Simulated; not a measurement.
# Run report: Mg$_{8}$NO$_{8}$, molecular dynamics (part 2 of 2)

Mg$_{8}$NO$_{8}$ (defect cell, 17 atoms in the cell); DFT PBE-D3(BJ), scalar-relativistic, plane waves, PAW, PAW set soft_1, spin-polarised; cutoff 420 eV, 2×2×2 k-mesh, Fermi–Dirac smearing of 0.05 eV, collinear spins. The structure derives from an entry of the Crystallography Open Database. It belongs to a series of runs on one base structure; here: dynamics from the last frame of the run before.

Geometry of the input (Å; fractional positions):
```
0.0000  3.8970  3.8970
3.8970  0.0000  3.8970
3.8970  3.8970  0.0000
Mg -0.0376  0.0101  0.0041
O  0.2435  0.2430  0.2332
Mg -0.0147  -0.0032  0.4995
O  0.2663  0.2041  0.7537
Mg -0.0132  0.5484  -0.0311
O  0.2654  0.7304  0.2288
Mg -0.0178  0.4968  0.4992
O  0.2284  0.7589  0.7293
Mg 0.4850  0.0032  0.0014
O  0.8879  0.2390  0.1756
Mg 0.4947  -0.0554  0.5248
O  0.7303  0.2737  0.7271
Mg 0.5078  0.4964  -0.0130
O  0.7474  0.7426  0.2492
Mg 0.5034  0.5081  0.5024
O  0.7535  0.7227  0.7595
N  0.6439  0.2122  0.3279
```

Output, continued:
```
md step    28: t =    42.00 fs  T =   814.6 K  F+E_penalty+E_count = -20323.22992445 eV  E_kin = 1.790005 eV  (34 SCF iters)
md step    29: t =    43.50 fs  T =   888.3 K  F+E_penalty+E_count = -20323.39153258 eV  E_kin = 1.951880 eV  (24 SCF iters)
md step    30: t =    45.00 fs  T =  1035.8 K  F+E_penalty+E_count = -20323.50840033 eV  E_kin = 2.275994 eV  (22 SCF iters)
md step    31: t =    46.50 fs  T =  1024.0 K  F+E_penalty+E_count = -20323.55211347 eV  E_kin = 2.250094 eV  (19 SCF iters)
md step    32: t =    48.00 fs  T =   971.2 K  F+E_penalty+E_count = -20323.53731021 eV  E_kin = 2.134089 eV  (17 SCF iters)
md step    33: t =    49.50 fs  T =   916.7 K  F+E_penalty+E_count = -20323.49002791 eV  E_kin = 2.014400 eV  (17 SCF iters)
md step    34: t =    51.00 fs  T =   881.4 K  F+E_penalty+E_count = -20323.43243872 eV  E_kin = 1.936859 eV  (16 SCF iters)
md step    35: t =    52.50 fs  T =   902.1 K  F+E_penalty+E_count = -20323.39434964 eV  E_kin = 1.982186 eV  (17 SCF iters)
md step    36: t =    54.00 fs  T =   857.1 K  F+E_penalty+E_count = -20323.37474443 eV  E_kin = 1.883491 eV  (17 SCF iters)
md step    37: t =    55.50 fs  T =   871.1 K  F+E_penalty+E_count = -20323.36526437 eV  E_kin = 1.914140 eV  (18 SCF iters)
md step    38: t =    57.00 fs  T =   902.8 K  F+E_penalty+E_count = -20323.38329964 eV  E_kin = 1.983886 eV  (18 SCF iters)
md step    39: t =    58.50 fs  T =   924.9 K  F+E_penalty+E_count = -20323.43448535 eV  E_kin = 2.032432 eV  (18 SCF iters)
md step    40: t =    60.00 fs  T =   960.4 K  F+E_penalty+E_count = -20323.47668550 eV  E_kin = 2.110352 eV  (17 SCF iters)
md step    41: t =    61.50 fs  T =   969.9 K  F+E_penalty+E_count = -20323.51232472 eV  E_kin = 2.131312 eV  (16 SCF iters)
md step    42: t =    63.00 fs  T =  1021.1 K  F+E_penalty+E_count = -20323.56298006 eV  E_kin = 2.243820 eV  (15
[...]
SCF iter  14: F=-20322.934087 eV  HF=-20322.934087 eV  |F-HF|=6.97e-9  |Δ(HF+E_count)|=   1.54e-8  Δρ=3.65e-6 (↑3.63e-6 ↓3.65e-6)  dr2=1.52e-10  dr2_m=1.43e-8  M=0.003 μB ∫|m|=0.003 μB  β_m=1.00  ethr=1.00e-12  ⟨swp⟩=1.0  Hψ=3326  notcnv=0
iter 15 did not close the SCF: its close was put off for a magnetic moment that had not settled (scf_convergence_deferred on its scf_iter line)
SCF iter  15: F=-20322.934087 eV  HF=-20322.934087 eV  |F-HF|=3.14e-9  |Δ(HF+E_count)|=   5.15e-8  Δρ=2.50e-6 (↑2.50e-6 ↓2.46e-6)  dr2=2.50e-10  dr2_m=6.62e-9  M=0.002 μB ∫|m|=0.002 μB  β_m=1.00  ethr=1.00e-12  ⟨swp⟩=1.0  Hψ=4256  notcnv=0
iter 16 did not close the SCF: its close was put off for a magnetic moment that had not settled (scf_convergence_deferred on its scf_iter line)
SCF iter  16: F=-20322.934087 eV  HF=-20322.934087 eV  |F-HF|=5.60e-10  |Δ(HF+E_count)|=   3.50e-8  Δρ=1.16e-6 (↑1.13e-6 ↓1.16e-6)  dr2=2.16e-10  dr2_m=1.39e-9  M=0.001 μB ∫|m|=0.001 μB  β_m=1.00  ethr=1.00e-12  ⟨swp⟩=1.0  Hψ=4302  notcnv=0
SCF iter  17: F=-20322.934087 eV  HF=-20322.934087 eV  |F-HF|=1.46e-11  |Δ(HF+E_count)|=   8.60e-9  Δρ=4.07e-7 (↑4.07e-7 ↓3.11e-7)  dr2=9.93e-11  dr2_m=1.23e-10  M=0.000 μB ∫|m|=0.000 μB  ethr=1.00e-12  ⟨swp⟩=1.0  Hψ=4210  notcnv=0
the starting moments were not kept: the SCF closed with an absolute magnetisation of 2.6e-4 μB, where they sum to 1 μB in size (1 site). That is at most 0.1 of that sum. Measured as dr2_m measures the in/out step, that magnetisation stands 2.7e-8 eV from none, at or under the dr2_threshold of 1.0e-7 eV: it is no larger than a step whose dr2_m would equal this threshold.
The SCF converged. Along the directions that its mixing steps explored, a Ritz value of the dielectric operator 1 − χ₀K read negative at each of the last 4 readings (its real part and the size of its imaginary part sum to between -0.074 and -0.066).
SCF 121 converged in 17 iterations: F = -20322.934087 eV  dr2 = 9.93e-11
md step   120: t =   180.00 fs  T =   874.5 K  F+E_penalty+E_count = -20322.93408739 eV  E_kin = 1.921629 eV  (17 SCF iters)
```

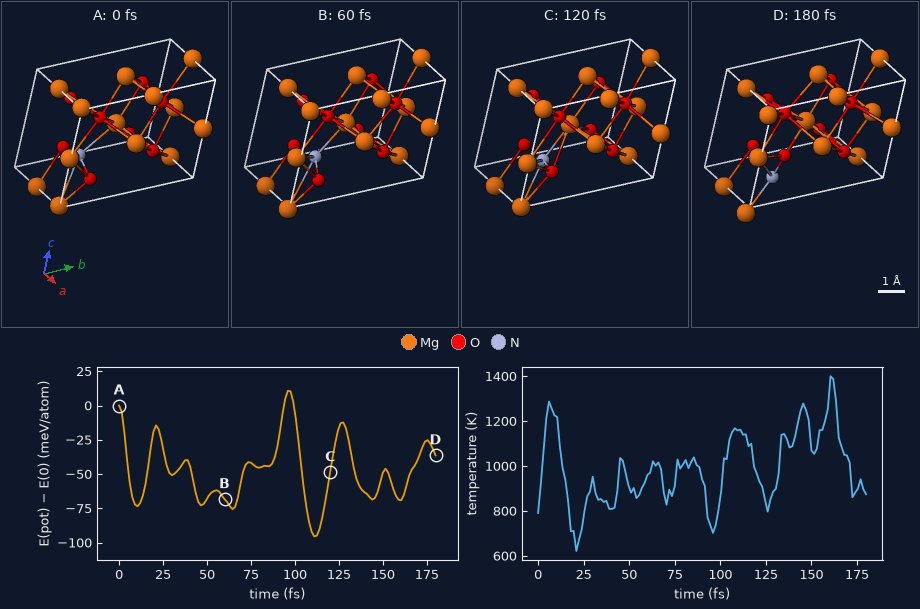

Figure 1. Frames of the molecular dynamics (ball-and-stick, reduced simulation cell, seen slightly off an axis) above the curves, on which the letters mark them. The trajectory kept here has 121 frames over 180 fs. The temperature starts at 791 K, ranges from 622 to 1400 K and averages 1040 K over the second half. The potential energy ends 36.4 meV/atom below its first value. With the common drift removed, the root-mean-square displacement is 0.38 Å, and O10 has moved furthest (0.93 Å).

```
No search for a lower state was made along the close's negative reading: the deck asks for none (scf.lower_state_search: off) (following: asked_to_warn; scf.lower_state_search in the input reference).
SCF converged after 17 iterations
Magnetization: 0.0003 μB (66.5001 up, 66.4999 down)
Absolute magnetization: 0.0003 μB (∫|ρ↑−ρ↓|, with the PAW one-centre terms)
Spin contamination: 0.0000 ħ² per cell (⟨S²⟩ above its minimum at these occupations)
Per-site moments (μB) at R_I (Å): [(9.055341211471416e-7, 0.7060363960340309), (1.0462304092664716e-5, 0.7442752694583583), (5.366344906391625e-7, 0.6928862268690948), (6.086988056054207e-6, 0.7605527346741876), (1.2575278820651537e-7, 0.7485800251203084), (1.3016003356039557e-6, 0.772683093693131), (-5.746058993094638e-8, 0.7459248783180129), (1.3734048389771838e-7, 0.7060363960340309), (-4.013896005434664e-8, 0.7789659078014016), (4.6038198679878114e-5, 0.5391901750927627), (1.0008989345390344e-6, 0.7442752694583583), (-2.585619449750898e-6, 0.8072110126685826), (9.159404637493498e-7, 0.7360066450404403), (2.1389018999166452e-5, 0.7767552470997615), (4.799857577697458e-7, 0.6669402031937022), (6.846265981962857e-6, 0.7389584836553144), (6.123686877497692e-5, 0.5391901750927627)]
Free energy (F): -20322.934087 eV
Harris-Foulkes:  -20322.934087 eV  (|F-HF|=1.46e-11)
Internal energy: -20322.910228 eV  (E = F + TS)
E sigma→0 (E₀):  -20322.922158 eV
Entropy (-TS):   -0.023859 eV (-1.403 meV/atom)
Fermi energy:    14.616344 eV
--- Per-component energies (eV) ---
  E_band       = -1813.785197
  E_kinetic    = 2168.496929
  E_local      = -12396.463607  (includes V_loc(G=0)·N_el)
  E_nonlocal   = 2021.741405
  E_hartree    = 4105.100392
  E_xc         = -889.615603
  E_vxc        = -1140.938439  (∫ρ·V_xc dr)
  E_paw        = -3825.739033  (= ΣΔE_a)
  E_vpaw       = -676.828429  (= ΣTr[D̂ρ^β])
  E_aug_tail   = 0.006102  (compensation charges beyond the density's cutoff)
  E_ewald      = -11500.010941
  E_disp       = -6.425872  (pairwise vdW)
  E_smearing   = -0.023859  (= −TS)
  E_closure    = 0.000000  (closes the sum)
  Σ components = -20322.934087   (vs F -20322.934087, Δ=0.00e0)
--- Forces (eV/Å), atoms counted from 1 ---
  atom   1  Mg     1.92544587    -1.45497738    -0.51131825
  atom   2  O     -1.34070829    -2.18819029    -0.88473895
  atom   3  Mg    -1.34975213     2.13306308    -1.55666022
  atom   4  O     -0.48896477     1.36647523    -1.75775296
  atom   5  Mg     0.06092515    -1.71879603    -2.34884537
  atom   6  O      0.13165816     1.16123130     0.66721523
  atom   7  Mg     3.25040506    -1.87475971    -0.60985762
  atom   8  O     -2.59163864    -1.40122994     1.68877359
  atom   9  Mg    -0.38445584     2.01815089     2.56328224
  atom  10  O     -2.58819380    -1.16175166     1.18697665
  atom  11  Mg     0.14375505     1.41871718    -0.40900257
  atom  12  O     -1.01380545    -1.10674149     0.95368782
  atom  13  Mg    -1.89882700     2.89046857    -1.78002491
  atom  14  O     -0.97918228     0.38860525    -0.92220397
  atom  15  Mg     4.25318122    -1.41190387     0.28719284
  atom  16  O      1.21974240     1.31782364     2.99712984
  atom  17  N      1.65041195    -0.37618443     0.43614603
  max |Σ_I F_I| component: 3.34e-6 eV/Å
--- MD trajectory: 120 steps, t = 0.0 → 180.0 fs ---
  final state: T = 874.5 K   F+E_penalty+E_count = -20322.93408739 eV   E_kin = 1.921629 eV
```

Trajectory as extended XYZ (Å, eV, eV/Å), 6 of the 121 frames kept, from step=0 to step=120:
```
17
Lattice="0.0000 3.8970 3.8970 3.8970 0.0000 3.8970 3.8970 3.8970 0.0000" Properties=species:S:1:pos:R:3:forces:R:3 step=0 time_fs=0.0 energy=-20322.31513 temperature=790.6
Mg    0.0551   -0.1308   -0.1074   -4.2288   0.9328   0.5902
O     1.8559    1.8577    1.8957    1.7437   1.0372   0.9772
Mg    1.9338    1.8891   -0.0699   -0.7244   1.1443   0.0161
O     3.7323    3.9748    1.8331    1.7668  -2.9364   0.5445
Mg    2.0161   -0.1723    2.0858   -1.4079   3.4622   1.3795
O     3.7380    1.9261    3.8805    2.3530  -0.3414  -1.1275
Mg    3.8814    1.8760    1.8669   -2.4645   2.6913   2.6661
O     5.7997    3.7323    3.8476    0.7718   1.5758  -0.0536
Mg    0.0179    1.8954    1.9026   -0.6336  -0.1633  -0.4472
O     1.6158    4.1444    4.3915   -1.2463   0.8619   6.7084
Mg    1.8296    3.9732    1.7122    1.5903  -1.3647  -2.8506
O     3.9003    5.6798    3.9128   -0.6671   3.5283  -1.3880
Mg    1.8840    1.9284    3.9136    1.5088  -0.6989  -2.8499
O     3.8652    3.8837    5.8067   -0.5029  -0.9352   0.0732
Mg    3.9381    3.9197    3.9418   -1.1114  -3.8767  -3.0779
O     5.7762    5.8960    5.7527    0.2324  -1.9969   0.8225
N     2.1045    3.7867    3.3359    3.0199  -2.9206  -1.9832
17
Lattice="0.0000 3.8970 3.8970 3.8970 0.0000 3.8970 3.8970 3.8970 0.0000" Properties=species:S:1:pos:R:3:forces:R:3 step=24 time_fs=36.0 energy=-20323.04335 temperature=839.7
Mg   -0.1007    0.0092   -0.0829   -2.3119  -1.8157  -0.4050
O     1.8377    1.9094    1.8442    1.0385   0.1615   2.4322
Mg    1.9582    1.9817    0.0088   -0.6284   0.0958  -2.1616
O     3.9915    3.8114    1.8834   -3.2643  -1.3695   1.0504
Mg    1.9457   -0.0624    2.0578    0.5139  -1.0585   1.3954
O     3.9132    1.8567    3.8091   -0.6333   0.9844   0.0549
Mg    3.7800    1.7691    1.9381    1.5580   2.3998  -1.5615
O     5.7913    3.9665    3.9047    0.9997  -1.0879  -1.6727
Mg   -0.0729    1.7914    1.9928    1.0295   0.8869  -1.1346
O     1.4924    4.1682    4.3469    0.8935   0.7329   2.2990
Mg    1.8628    3.8066    1.7916   -0.2541   0.8676  -5.1216
O     3.8016    5.8638    3.8867    1.6546  -0.5626  -0.0287
Mg    1.9718    1.9890    3.8693   -1.3544  -1.8336  -0.3140
O     3.8059    3.8067    5.6890    0.2543  -0.4427   1.0517
Mg    3.9722    3.7368    3.7626   -0.3609   1.3576   0.9850
O     5.9004    5.7503    5.7117   -2.2619   1.2324   1.8354
N     2.1611    3.7449    3.3959    3.1272  -0.5485   1.2957
17
Lattice="0.0000 3.8970 3.8970 3.8970 0.0000 3.8970 3.8970 3.8970 0.0000" Properties=species:S:1:pos:R:3:forces:R:3 step=48 time_fs=72.0 energy=-20323.04768 temperature=894.5
Mg   -0.0047   -0.1117   -0.0160   -1.7639  -1.6106  -2.0506
O     1.9697    2.0197    2.0045   -0.9313  -2.5100  -2.2956
Mg    1.8381    1.8684   -0.1176    4.0000   1.2708  -1.3529
O     3.8252    3.8730    1.9092   -0.1553  -0.8732   1.6516
Mg    1.8934   -0.1201    2.0564    3.0109  -2.4323   4.4411
O     3.9366    1.8639    3.8127   -2.4488   0.2625  -0.0632
Mg    3.7850    1.9960    1.9054    1.8511  -2.1065  -0.7288
O     5.9557    3.6461    3.8359   -1.8053   2.2121   0.6868
Mg    0.0735    1.8618    1.8585   -1.3170   0.6919   1.1120
O     1.5128    4.2830    4.5015    1.8985  -0.0463  -3.6609
Mg    1.8986    3.8610    1.7825    0.1856   0.4119  -0.0891
O     3.9783    5.6381    3.8722   -2.1130   1.0405  -0.2262
Mg    1.9429    1.6760    3.7945    0.8536   0.1035   1.9611
O     3.9094    3.8700    5.8468   -1.5168  -0.5566  -0.8295
Mg    3.9223    3.7340    3.9017   -0.6340   1.0865  -0.1800
O     5.8575    5.7165    5.7406   -0.2187   1.5972   0.3265
N     2.0288    3.5012    3.5649    1.1041   1.4585   1.2978
17
Lattice="0.0000 3.8970 3.8970 3.8970 0.0000 3.8970 3.8970 3.8970 0.0000" Properties=species:S:1:pos:R:3:forces:R:3 step=72 time_fs=108.0 energy=-20323.75536 temperature=1168.2
Mg    0.1139   -0.2003   -0.0637   -2.2143   0.6116   0.1609
O     1.9066    1.9283    1.8903    0.4906  -1.6347   0.2570
Mg    1.9291    1.9861   -0.0646   -0.4135   1.6497   1.5128
O     3.8500    3.8073    1.9333    1.3336  -0.1472  -0.7904
Mg    1.9909   -0.1632    2.1245   -0.8781   1.4469  -0.2058
O     3.9019    1.7130    3.8333   -0.5781   1.2893  -0.4172
Mg    3.8386    1.8542    1.8579   -0.5379  -0.1777   0.5482
O     5.7015    3.8222    3.9816    1.1440  -1.3132  -2.4755
Mg   -0.0339    1.8478    1.8238    1.1029  -0.2875   0.9480
O     1.7729    4.2434    4.3279    0.4948   2.6208   3.1717
Mg    1.9799    3.8815    1.8471   -0.9626  -0.8209  -0.7464
O     3.8281    5.7615    3.7952    0.2650  -1.1866   0.6095
Mg    2.0121    1.6649    3.8606   -1.2610  -2.0671   0.2309
O     3.9132    3.7590    5.7866   -1.3250   0.7875   0.0002
Mg    3.7802    3.8199    3.8319    1.7460  -0.2764   0.6157
O     5.7414    5.7679    5.9153    1.2185  -0.3014  -2.3799
N     2.0230    3.3132    3.5336    0.3752  -0.1930  -1.0399
17
Lattice="0.0000 3.8970 3.8970 3.8970 0.0000 3.8970 3.8970 3.8970 0.0000" Properties=species:S:1:pos:R:3:forces:R:3 step=96 time_fs=144.0 energy=-20323.48155 temperature=1244.2
Mg    0.0047   -0.2050   -0.0968   -1.8838   1.6299   2.4874
O     1.9018    1.7833    2.0268    0.1851  -0.7519  -1.2666
Mg    1.8599    2.0137   -0.0080   -0.5079   1.6917  -0.3072
O     3.8585    3.7262    1.8872    0.4237  -0.1060  -0.3127
Mg    1.8646   -0.1964    1.9771    0.5408   0.7794  -0.3552
O     3.8419    1.8866    3.9004    1.4908  -2.4203   0.3987
Mg    3.8820    1.6390    1.9686   -0.4418   2.1998  -0.7721
O     5.9608    3.8353    3.8789   -2.5229  -1.8576  -0.9596
Mg   -0.0105    1.8385    2.0963    0.2651  -1.6688  -2.9740
O     2.3071    4.3522    4.2183   -0.8117  -2.7834   1.7102
Mg    1.8851    3.6409    1.7747    1.1821   1.8361  -0.0769
O     3.8650    5.6879    3.9006    1.5080   0.1665   1.6143
Mg    1.9457    1.6966    3.9633    0.0270  -0.0745   0.3318
O     3.8620    3.6958    5.8498   -0.1955   0.1715  -1.9163
Mg    3.8747    3.6809    3.7650    1.1939   1.3212   0.8108
O     5.9154    5.7154    5.8947   -2.1711  -1.0068  -0.4780
N     1.7290    3.4078    3.5242    1.7181   0.8731   2.0654
17
Lattice="0.0000 3.8970 3.8970 3.8970 0.0000 3.8970 3.8970 3.8970 0.0000" Properties=species:S:1:pos:R:3:forces:R:3 step=120 time_fs=180.0 energy=-20322.93409 temperature=874.5
Mg   -0.1156   -0.1084    0.0802    1.9254  -1.4550  -0.5113
O     2.0339    1.8596    1.9981   -1.3407  -2.1882  -0.8847
Mg    2.0728    1.8843   -0.0108   -1.3498   2.1331  -1.5567
O     3.9536    3.6597    2.1083   -0.4890   1.3665  -1.7578
Mg    2.0092   -0.0959    2.0470    0.0609  -1.7188  -2.3488
O     4.0119    1.7463    3.8515    0.1317   1.1612   0.6672
Mg    3.8397    1.8304    1.9078    3.2504  -1.8748  -0.6099
O     5.9717    3.7335    3.8593   -2.5916  -1.4012   1.6888
Mg    0.0852    1.6590    1.8406   -0.3845   2.0182   2.5633
O     2.6042    4.2129    4.1673   -2.5882  -1.1618   1.1870
Mg    1.9686    3.6604    2.0890    0.1438   1.4187  -0.4090
O     4.0454    5.7560    3.7863   -1.0138  -1.1067   0.9537
Mg    2.1137    1.6167    3.9730   -1.8988   2.8905  -1.7800
O     3.9839    3.6738    5.9172   -0.9792   0.3886  -0.9222
Mg    4.1348    3.7416    3.9454    4.2532  -1.4119   0.2872
O     5.8330    5.5472    5.7553    1.2197   1.3178   2.9971
N     1.5858    3.4254    3.9405    1.6504  -0.3762   0.4361
```

Timing: the PBE-D3(BJ) dynamics run behind this (17 atoms in its input) took 37 min of wall time on one thread of Arm Neoverse V2, with a peak memory of 0.44 GiB. The command was `dft run input.yaml --threads 1 --pin off --max-ram 3072MiB --backend cpu --events-out ev --progress --plain --runs-dir out`. The host was shared with other jobs. The program was a development build.
